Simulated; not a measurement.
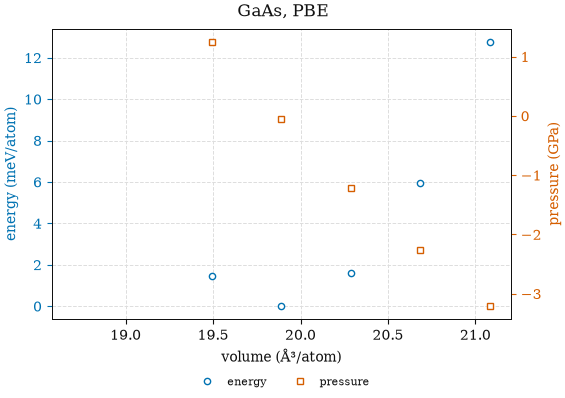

The picture above shows the energy and pressure against volume for GaAs, space group Pmm2 (No. 25).

The given structure:
```
As Ga
1.0
     2.67506    0.00000    0.00000
     0.00000    5.26948    0.00000
     0.00000    0.00000    2.82210
As Ga
1 1
Direct
  0.00000 0.00000 0.00061
  0.00000 0.50000 0.64939
```

Calculation: plane-wave DFT, no spin polarisation; energies at scaled volumes of the given cell, shape and fractions fixed, counted from the fit's minimum, third-order Birch-Murnaghan fit. Level: PBE.

- k mesh: 10×5×9
- occupations: Fermi–Dirac
- smearing width: 0.05 eV
- potentials: built-in PAW
- wave cutoff: 420 eV
- density cutoff: 1680 eV

The points at volume 18.70 Å³/atom and 19.09 Å³/atom are left out of the plot. What values does the calculation give there?

```tsv
volume (Å³/atom)	energy (meV/atom)	pressure (GPa)
18.70	15.02	4.32
19.09	6.34	2.70
```

Keep in mind: the atomic fractions, and in a volume scan the shape, are frozen while scaling, which makes layered, chain and framework solids too stiff.

Cost: the PBE equation of state behind this (2 atoms in its input) took 21 s of wall time on 2 threads of Arm Neoverse V2. The host was shared with other jobs. The program was a development build.
